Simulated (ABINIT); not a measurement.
**Run report: Te, geometry relaxation (part 3 of 3)**

The same run, continued: Te (1 atom in the cell); Kohn-Sham DFT of a periodic cell, LDA, PseudoDojo NC SR LDA v0.4.1 standard, no spin polarisation (ABINIT 10.8.3); cutoff 1088.46 eV, 7×7×7 k-mesh, fermi-dirac of 0.05 eV. The structure derives from a Materials Project entry.

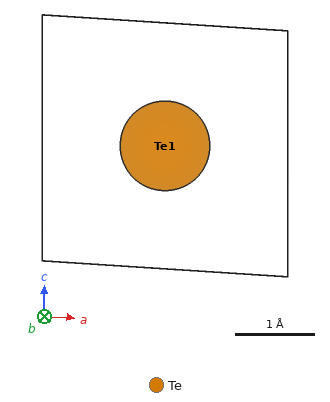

Figure 1. The geometry at step 4 of the log (ball-and-stick view of the cell of the calculation, along the b axis; atoms are numbered from 1 in the order of the input).

**The program's output, continued**
```
 Cartesian components of stress tensor (hartree/bohr^3)
  sigma(1 1)=  3.83545147E-06  sigma(3 2)=  0.00000000E+00
  sigma(2 2)=  3.83545136E-06  sigma(3 1)=  0.00000000E+00
  sigma(3 3)=  2.77578769E-06  sigma(2 1)=  0.00000000E+00

--- !ResultsGS
iteration_state: {dtset: 1, itime: 7, icycle: 1, }
comment   : Summary of ground state results
lattice_vectors:
- [  4.2940668,   2.4791806,   3.2296208, ]
- [ -4.2940668,   2.4791806,   3.2296208, ]
- [  0.0000000,  -4.9583612,   3.2296208, ]
lattice_lengths: [   5.91741,    5.91741,    5.91741, ]
lattice_angles: [ 93.049,  93.049,  93.049, ] # degrees, (23, 13, 12)
lattice_volume:   2.0629075E+02
convergence: {deltae:  1.123E-12, res2:  1.587E-13, residm:  3.340E-08, diffor: null, }
etotal    :  -1.04630097E+02
entropy   :   0.00000000E+00
fermie    :   2.12260575E-01
cartesian_stress_tensor: # hartree/bohr^3
- [  3.83545147E-06,   0.00000000E+00,   0.00000000E+00, ]
- [  0.00000000E+00,   3.83545136E-06,   0.00000000E+00, ]
- [  0.00000000E+00,   0.00000000E+00,   2.77578769E-06, ]
pressure_GPa:  -1.0245E-01
xred      :
- [  5.0000E-01,   5.0000E-01,   5.0000E-01, Te]
cartesian_forces: # hartree/bohr
- [ -0.00000000E+00,  -0.00000000E+00,  -0.00000000E+00, ]
force_length_stats: {min:   0.00000000E+00, max:   0.00000000E+00, mean:   0.00000000E+00, }
...

 Integrated electronic density in atomic spheres:
 ------------------------------------------------
 Atom  Sphere_radius  Integrated_density
    1        2.00000         11.92999070

---OUTPUT-----------------------------------------------------------------------

 Cartesian coordinates (xcart) [bohr]
 -4.11441238305100E-16  3.37689739675782E-16  4.84443121833458E+00
 Reduced coordinates (xred)
  5.00000000000000E-01  5.00000000000000E-01  5.00000000000000E-01
 Cartesian forces (fcart) [Ha/bohr]; max,rms= 0.00000E+00 0.00000E+00 (free atoms)
 -0.00000000000000E+00 -0.00000000000000E+00 -0.00000000000000E+00
 Gradient of E wrt nuclear positions in reduced coordinates (gred)
  0.00000000000000E+00  0.00000000000000E+00 -0.00000000000000E+00
 Scale of Primitive Cell (acell) [bohr]
  5.91741469414517E+00  5.91741469414517E+00  5.91741469415706E+00
 Real space primitive translations (rprimd) [bohr]
  4.29406678496859E+00  2.47918061422931E+00  3.22962081222305E+00
 -4.29406678496859E+00  2.47918061422931E+00  3.22962081222305E+00
  0.00000000000000E+00 -4.95836122845862E+00  3.22962081222305E+00
 Unitary Cell Volume (ucvol) [Bohr^3]=  2.06290746501082E+02
 Angles (23,13,12)= [degrees]
  9.30485625761198E+01  9.30485625761198E+01  9.30485625758954E+01
 Lengths [Bohr]
  5.91741469414517E+00  5.91741469414517E+00  5.91741469415706E+00
 Stress tensor in cartesian coordinates (strten) [Ha/bohr^3]
  3.83545146806670E-06  0.00000000000000E+00  0.00000000000000E+00
  0.00000000000000E+00  3.83545136429728E-06  0.00000000000000E+00
  0.00000000000000E+00  0.00000000000000E+00  2.77578768509944E-06
 Total energy (etotal) [Ha]= -1.04630096818662E+02

 Difference of energy with previous step (new-old):
           Absolute (Ha)=-3.93895E-06
           Relative     =-3.76464E-08

--- Iteration: ( 8/50) Internal Cycle: (1/1)
--------------------------------------------------------------------------------

---SELF-CONSISTENT-FIELD CONVERGENCE--------------------------------------------

--- !BeginCycle
iteration_state: {dtset: 1, itime: 8, icycle: 1, }
solver: {iscf: 7, nstep: 80, nline: 4, wfoptalg: 0, }
tolerances: {tolvrs: 1.00E-12, }
...

     iter   Etot(hartree)      deltaE(h)  residm     vres2
 ETOT  1  -104.63007804549    -1.046E+02 4.471E-06 2.556E-01
 ETOT  2  -104.63009699397    -1.895E-05 6.373E-07 4.896E-03
 ETOT  3  -104.63009738234    -3.884E-07 8.328E-07 5.814E-04
 ETOT  4  -104.63009741719    -3.485E-08 2.222E-07 1.518E-05
 ETOT  5  -104.63009741831    -1.125E-09 4.488E-07 1.430E-07
 ETOT  6  -104.63009741832    -6.310E-12 1.090E-07 1.796E-09
 ETOT  7  -104.63009741832    -1.577E-12 2.083E-07 1.714E-11
 ETOT  8  -104.63009741832     3.737E-12 5.095E-08 7.534E-14

 At SCF step    8       vres2   =  7.53E-14 < tolvrs=  1.00E-12 =>converged.

 Cartesian components of stress tensor (hartree/bohr^3)
  sigma(1 1)=  4.29890192E-07  sigma(3 2)=  0.00000000E+00
  sigma(2 2)=  4.29890088E-07  sigma(3 1)=  0.00000000E+00
  sigma(3 3)=  5.62340301E-07  sigma(2 1)=  0.00000000E+00

--- !ResultsGS
iteration_state: {dtset: 1, itime: 8, icycle: 1, }
comment   : Summary of ground state results
lattice_vectors:
- [  4.2910804,   2.4774564,   3.2297236, ]
- [ -4.2910804,   2.4774564,   3.2297236, ]
- [  0.0000000,  -4.9549129,   3.2297236, ]
lattice_lengths: [   5.91458,    5.91458,    5.91458, ]
lattice_angles: [ 93.022,  93.022,  93.022, ] # degrees, (23, 13, 12)
lattice_volume:   2.0601047E+02
convergence: {deltae:  3.737E-12, res2:  7.534E-14, residm:  5.095E-08, diffor: null, }
etotal    :  -1.04630097E+02
entropy   :   0.00000000E+00
fermie    :   2.12835507E-01
cartesian_stress_tensor: # hartree/bohr^3
- [  4.29890192E-07,   0.00000000E+00,   0.00000000E+00, ]
- [  0.00000000E+00,   4.29890088E-07,   0.00000000E+00, ]
- [  0.00000000E+00,   0.00000000E+00,   5.62340301E-07, ]
pressure_GPa:  -1.3947E-02
xred      :
- [  5.0000E-01,   5.0000E-01,   5.0000E-01, Te]
cartesian_forces: # hartree/bohr
- [ -0.00000000E+00,  -0.00000000E+00,  -0.00000000E+00, ]
force_length_stats: {min:   0.00000000E+00, max:   0.00000000E+00, mean:   0.00000000E+00, }
...

 Integrated electronic density in atomic spheres:
 ------------------------------------------------
 Atom  Sphere_radius  Integrated_density
    1        2.00000         11.92698120

---OUTPUT-----------------------------------------------------------------------

 Cartesian coordinates (xcart) [bohr]
  9.20494839804518E-16  3.38072582302710E-16  4.84458535663911E+00
 Reduced coordinates (xred)
  5.00000000000000E-01  5.00000000000000E-01  5.00000000000000E-01
 Cartesian forces (fcart) [Ha/bohr]; max,rms= 0.00000E+00 0.00000E+00 (free atoms)
 -0.00000000000000E+00 -0.00000000000000E+00 -0.00000000000000E+00
 Gradient of E wrt nuclear positions in reduced coordinates (gred)
  0.00000000000000E+00  0.00000000000000E+00 -0.00000000000000E+00
 Scale of Primitive Cell (acell) [bohr]
  5.91458164872964E+00  5.91458164872964E+00  5.91458164874152E+00
 Real space primitive translations (rprimd) [bohr]
  4.29108043508018E+00  2.47745644431733E+00  3.22972357109274E+00
 -4.29108043508018E+00  2.47745644431733E+00  3.22972357109274E+00
  0.00000000000000E+00 -4.95491288863467E+00  3.22972357109274E+00
 Unitary Cell Volume (ucvol) [Bohr^3]=  2.06010467079720E+02
 Angles (23,13,12)= [degrees]
  9.30223640522075E+01  9.30223640522075E+01  9.30223640519831E+01
 Lengths [Bohr]
  5.91458164872964E+00  5.91458164872964E+00  5.91458164874152E+00
 Stress tensor in cartesian coordinates (strten) [Ha/bohr^3]
  4.29890192318871E-07  0.00000000000000E+00  0.00000000000000E+00
  0.00000000000000E+00  4.29890088289239E-07  0.00000000000000E+00
  0.00000000000000E+00  0.00000000000000E+00  5.62340301135320E-07
 Total energy (etotal) [Ha]= -1.04630097418318E+02

 Difference of energy with previous step (new-old):
           Absolute (Ha)=-5.99657E-07
           Relative     =-5.73121E-09

--- Iteration: ( 9/50) Internal Cycle: (1/1)
--------------------------------------------------------------------------------

---SELF-CONSISTENT-FIELD CONVERGENCE--------------------------------------------

--- !BeginCycle
iteration_state: {dtset: 1, itime: 9, icycle: 1, }
solver: {iscf: 7, nstep: 80, nline: 4, wfoptalg: 0, }
tolerances: {tolvrs: 1.00E-12, }
...

     iter   Etot(hartree)      deltaE(h)  residm     vres2
 ETOT  1  -104.63009684727    -1.046E+02 9.303E-08 7.441E-03
 ETOT  2  -104.63009741913    -5.719E-07 1.284E-08 1.419E-04
 ETOT  3  -104.63009743076    -1.163E-08 1.052E-08 1.680E-05
 ETOT  4  -104.63009743176    -9.963E-10 5.093E-09 4.387E-07
 ETOT  5  -104.63009743179    -3.375E-11 3.349E-09 5.478E-09
 ETOT  6  -104.63009743179    -1.535E-12 1.581E-09 6.806E-11
 ETOT  7  -104.63009743179    -6.253E-13 1.134E-09 6.148E-13

 At SCF step    7       vres2   =  6.15E-13 < tolvrs=  1.00E-12 =>converged.

 Cartesian components of stress tensor (hartree/bohr^3)
  sigma(1 1)=  8.33209305E-09  sigma(3 2)=  0.00000000E+00
  sigma(2 2)=  8.33198897E-09  sigma(3 1)=  0.00000000E+00
  sigma(3 3)=  3.93161106E-08  sigma(2 1)=  0.00000000E+00

--- !ResultsGS
iteration_state: {dtset: 1, itime: 9, icycle: 1, }
comment   : Summary of ground state results
lattice_vectors:
- [  4.2909975,   2.4774086,   3.2290875, ]
- [ -4.2909975,   2.4774086,   3.2290875, ]
- [  0.0000000,  -4.9548172,   3.2290875, ]
lattice_lengths: [   5.91415,    5.91415,    5.91415, ]
lattice_angles: [ 93.029,  93.029,  93.029, ] # degrees, (23, 13, 12)
lattice_volume:   2.0596193E+02
convergence: {deltae: -6.253E-13, res2:  6.148E-13, residm:  1.134E-09, diffor: null, }
etotal    :  -1.04630097E+02
entropy   :   0.00000000E+00
fermie    :   2.12954369E-01
cartesian_stress_tensor: # hartree/bohr^3
- [  8.33209305E-09,   0.00000000E+00,   0.00000000E+00, ]
- [  0.00000000E+00,   8.33198897E-09,   0.00000000E+00, ]
- [  0.00000000E+00,   0.00000000E+00,   3.93161106E-08, ]
pressure_GPa:  -5.4900E-04
xred      :
- [  5.0000E-01,   5.0000E-01,   5.0000E-01, Te]
cartesian_forces: # hartree/bohr
- [ -0.00000000E+00,  -0.00000000E+00,  -0.00000000E+00, ]
force_length_stats: {min:   0.00000000E+00, max:   0.00000000E+00, mean:   0.00000000E+00, }
...

 Integrated electronic density in atomic spheres:
 ------------------------------------------------
 Atom  Sphere_radius  Integrated_density
    1        2.00000         11.92644606

---OUTPUT-----------------------------------------------------------------------

 Cartesian coordinates (xcart) [bohr]
 -4.11781994016131E-16 -1.06005999371296E-16  4.84363121840446E+00
 Reduced coordinates (xred)
  5.00000000000000E-01  5.00000000000000E-01  5.00000000000000E-01
 Cartesian forces (fcart) [Ha/bohr]; max,rms= 0.00000E+00 0.00000E+00 (free atoms)
 -0.00000000000000E+00 -0.00000000000000E+00 -0.00000000000000E+00
 Gradient of E wrt nuclear positions in reduced coordinates (gred)
  0.00000000000000E+00  0.00000000000000E+00 -0.00000000000000E+00
 Scale of Primitive Cell (acell) [bohr]
  5.91415412557008E+00  5.91415412557008E+00  5.91415412558196E+00
 Real space primitive translations (rprimd) [bohr]
  4.29099753038214E+00  2.47740857926760E+00  3.22908747893631E+00
 -4.29099753038215E+00  2.47740857926760E+00  3.22908747893631E+00
  0.00000000000000E+00 -4.95481715853521E+00  3.22908747893631E+00
 Unitary Cell Volume (ucvol) [Bohr^3]=  2.05961934741373E+02
 Angles (23,13,12)= [degrees]
  9.30287626737195E+01  9.30287626737195E+01  9.30287626734951E+01
 Lengths [Bohr]
  5.91415412557008E+00  5.91415412557008E+00  5.91415412558196E+00
 Stress tensor in cartesian coordinates (strten) [Ha/bohr^3]
  8.33209304849925E-09  0.00000000000000E+00  0.00000000000000E+00
  0.00000000000000E+00  8.33198897376430E-09  0.00000000000000E+00
  0.00000000000000E+00  0.00000000000000E+00  3.93161105997908E-08
 Total energy (etotal) [Ha]= -1.04630097431794E+02

 Difference of energy with previous step (new-old):
           Absolute (Ha)=-1.34753E-08
           Relative     =-1.28790E-10

 At Broyd/MD step   9, gradients are converged :
  max grad (force/stress) = 3.9316E-06 < tolmxf= 2.0000E-05 ha/bohr (free atoms)

================================================================================

 ----iterations are completed or convergence reached----

 Mean square residual over all n,k,spin=   25.932E-13; max=  11.339E-10
 reduced coordinates (array xred) for    1 atoms
       0.500000000000      0.500000000000      0.500000000000
 rms dE/dt=  0.0000E+00; max dE/dt=  0.0000E+00; dE/dt below (all hartree)
    1       0.000000000000      0.000000000000      0.000000000000

 cartesian coordinates (angstrom) at end:
    1     -0.00000000000000    -0.00000000000000     2.56313925705911

 cartesian forces (hartree/bohr) at end:
    1     -0.00000000000000    -0.00000000000000    -0.00000000000000
 frms,max,avg= 0.0000000E+00 0.0000000E+00   0.000E+00  0.000E+00  0.000E+00 h/b

 cartesian forces (eV/Angstrom) at end:
    1     -0.00000000000000    -0.00000000000000    -0.00000000000000
 frms,max,avg= 0.0000000E+00 0.0000000E+00   0.000E+00  0.000E+00  0.000E+00 e/A
 length scales=  5.914154125570  5.914154125570  5.914154125582 bohr
              =  3.129635582896  3.129635582896  3.129635582903 angstroms
 Fermi (or HOMO) energy (hartree) =   0.21295   Average Vxc (hartree)=  -0.38773
 Eigenvalues (hartree) for nkpt=  44  k points:
 kpt#   1, nband= 12, wtk=  0.00292, kpt=  0.0000  0.0000  0.0000 (reduced coord)
  -1.16396   -1.16396   -1.16120   -1.16120   -1.16067   -0.31185    0.24790    0.26132
   0.26132    0.43818    0.43818    0.45312
      occupation numbers for kpt#   1
   2.00000    2.00000    2.00000    2.00000    2.00000    2.00000    0.00000    0.00000
   0.00000    0.00000    0.00000    0.00000
 prteigrs : prtvol=0 or 1, do not print more k-points.

--- !EnergyTerms
iteration_state     : {dtset: 1, itime: 9, icycle: 1, }
comment             : Components of total free energy in Hartree
kinetic             :  5.68234888106029E+01
hartree             :  2.50027674242987E+01
xc                  : -2.42652198699597E+01
Ewald energy        : -6.15283032726860E+01
psp_core            :  2.80868954289330E+00
local_psp           : -7.45719519922336E+01
non_local_psp       : -2.88993875345152E+01
internal            : -1.04629916891600E+02
'-kT*entropy'       : -1.80540194211857E-04
total_energy        : -1.04630097431794E+02
total_energy_eV     : -2.84712999417117E+03
band_energy         : -1.16716932984102E+01
...

 Cartesian components of stress tensor (hartree/bohr^3)
  sigma(1 1)=  8.33209305E-09  sigma(3 2)=  0.00000000E+00
  sigma(2 2)=  8.33198897E-09  sigma(3 1)=  0.00000000E+00
  sigma(3 3)=  3.93161106E-08  sigma(2 1)=  0.00000000E+00

-Cartesian components of stress tensor (GPa)         [Pressure= -5.4900E-04 GPa]
- sigma(1 1)=  2.45138641E-04  sigma(3 2)=  0.00000000E+00
- sigma(2 2)=  2.45135579E-04  sigma(3 1)=  0.00000000E+00
- sigma(3 3)=  1.15671991E-03  sigma(2 1)=  0.00000000E+00

== END DATASET(S) ==============================================================
================================================================================

 -outvars: echo values of variables after computation  --------
            acell      5.9141541256E+00  5.9141541256E+00  5.9141541256E+00 Bohr
           etotal     -1.0463009743E+02
            fcart     -0.0000000000E+00 -0.0000000000E+00 -0.0000000000E+00
            rprim      7.2554712631E-01  4.1889482869E-01  5.4599312266E-01
                      -7.2554712631E-01  4.1889482869E-01  5.4599312266E-01
                       0.0000000000E+00 -8.3778965738E-01  5.4599312266E-01
           strten      8.3320930485E-09  8.3319889738E-09  3.9316110600E-08
                       0.0000000000E+00  0.0000000000E+00  0.0000000000E+00
           xangst     -2.1790564695E-16 -5.6095959048E-17  2.5631392571E+00
             xred      5.0000000000E-01  5.0000000000E-01  5.0000000000E-01
 Calculation completed.
```

**Trajectory as extended XYZ (Å, eV, eV/Å), 9 frames, from step=0 to step=8**
```
1
Lattice="2.3059 1.3313 1.6910 -2.3059 1.3313 1.6910 0.0000 -2.6626 1.6910" Properties=species:S:1:pos:R:3:forces:R:3 step=0 energy=-2847.12577
Te    0.0000    0.0000    2.5364    0.0000   0.0000   0.0000
1
Lattice="2.3021 1.3291 1.6896 -2.3021 1.3291 1.6896 0.0000 -2.6582 1.6896" Properties=species:S:1:pos:R:3:forces:R:3 step=1 energy=-2847.12686
Te    0.0000    0.0000    2.5344    0.0000   0.0000   0.0000
1
Lattice="2.2829 1.3180 1.6836 -2.2829 1.3180 1.6836 0.0000 -2.6360 1.6836" Properties=species:S:1:pos:R:3:forces:R:3 step=2 energy=-2847.12925
Te    0.0000    0.0000    2.5254    0.0000   0.0000   0.0000
1
Lattice="2.2831 1.3181 1.6845 -2.2831 1.3181 1.6845 0.0000 -2.6363 1.6845" Properties=species:S:1:pos:R:3:forces:R:3 step=3 energy=-2847.12929
Te    0.0000    0.0000    2.5267    0.0000   0.0000   0.0000
1
Lattice="2.2816 1.3173 1.6946 -2.2816 1.3173 1.6946 0.0000 -2.6345 1.6946" Properties=species:S:1:pos:R:3:forces:R:3 step=4 energy=-2847.12964
Te    0.0000    0.0000    2.5419    0.0000   0.0000   0.0000
1
Lattice="2.2770 1.3146 1.7042 -2.2770 1.3146 1.7042 0.0000 -2.6292 1.7042" Properties=species:S:1:pos:R:3:forces:R:3 step=5 energy=-2847.12987
Te    0.0000    0.0000    2.5563    0.0000   0.0000   0.0000
1
Lattice="2.2723 1.3119 1.7090 -2.2723 1.3119 1.7090 0.0000 -2.6239 1.7090" Properties=species:S:1:pos:R:3:forces:R:3 step=6 energy=-2847.12998
Te    0.0000    0.0000    2.5636    0.0000   0.0000   0.0000
1
Lattice="2.2707 1.3110 1.7091 -2.2707 1.3110 1.7091 0.0000 -2.6220 1.7091" Properties=species:S:1:pos:R:3:forces:R:3 step=7 energy=-2847.12999
Te    0.0000    0.0000    2.5636    0.0000   0.0000   0.0000
1
Lattice="2.2707 1.3110 1.7088 -2.2707 1.3110 1.7088 0.0000 -2.6220 1.7088" Properties=species:S:1:pos:R:3:forces:R:3 step=8 energy=-2847.12999
Te    0.0000    0.0000    2.5631    0.0000   0.0000   0.0000
```

This output came from the following input.

**Input file**
```
# Pseudopotentials
pp_dirpath "./"
pseudos "Te.upf"

# Structure
acell 3*1.0
rprim
     4.3575276773     2.5158197775     3.1954393898
    -4.3575276773     2.5158197775     3.1954393898
     0.0000000000    -5.0316395550     3.1954393898
ntypat 1
znucl 52
natom 1
typat 1
chkprim 0
chksymtnons 0
tolsym 1.0e-6
xred
            1/2            1/2            1/2

# Plane-wave basis
ecut 40.0
ecutsm 0.5

# k points
kptopt 1
ngkpt 7 7 7
nshiftk 1
shiftk 0.0 0.0 0.0

# Exchange and correlation
ixc 7

# Bands and occupations
nband 12
occopt 3
tsmear 0.05 eV

# SCF cycle
nstep 80
tolvrs 1.0e-12

# Output
iomode 3
prteig 0
prtebands 0
prtwf 0
prtden 0

# Relaxation
ionmov 2
optcell 2
ntime 50
tolmxf 2.0e-5
dilatmx 1.08
```

Launch command:
```bash
abinit run.abi > log 2>&1
```

**Results in brief**

```csv
quantity,value
outcome,converged
space group (tolerance 0.01 Å),R-3m (166)
electrons treated,16
free energy,−2847.1300 eV
gap on the k-point mesh,none (metallic)
pressure,0.00 GPa
final volume,30.52 Å³
largest force (length of the vector) at the end,under 0.001 eV/Å
final cell,"a = 3.130 Å, b = 3.130 Å, c = 3.130 Å, α = 93.03°, β = 93.03°, γ = 93.03°"
hardware,"1 thread of Intel Xeon @ 2.50GHz (Skylake/Cascade Lake), 64 GiB of memory available, shared host"
wall time,8.7 min
peak memory,0.09 GiB
```
